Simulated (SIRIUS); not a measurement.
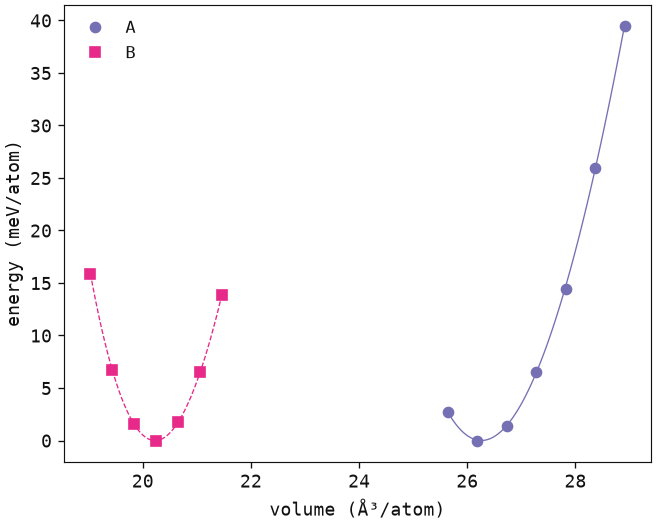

The figure compares two calculations of the energy against volume, each curve from its own zero. The first is for SnSe, space group Fm-3m (No. 225).

The cell holds 2 atoms.

Computed with SIRIUS 7.12.0: all-electron LAPW DFT, no spin polarisation; energies at scaled volumes of the given cell, shape and fractions fixed, counted from the fit's minimum, third-order Birch-Murnaghan fit. Level: PBEsol.

- k mesh: 8×8×8
- occupations: Fermi–Dirac
- smearing width: 0.05 eV
- potentials: all electron FP LAPW
- program settings: basis apw+lo standard, gk cutoff 3.5 1/bohr, pw cutoff 20 1/bohr

In the second, Sn is replaced by Mg on all its sites, which gives MgSe in the same structure.

Which of A and B is the second calculation, and what did the change do?

B. The equilibrium volume falls from 26.26 to 20.23 Å³/atom (−23 %) and the bulk modulus rises from 56.5 to 65.1 GPa (+15 %).

V0 and the bulk modulus come from third-order Birch–Murnaghan fits.

Of two timed runs behind this (PBEsol equation of state; inputs of 2 atoms), the shorter took 4.3 min of wall time and the longer 6.2 min, on one thread of Arm Neoverse V1 or Arm Neoverse V2. The hosts were shared with other jobs, which can slow a run.
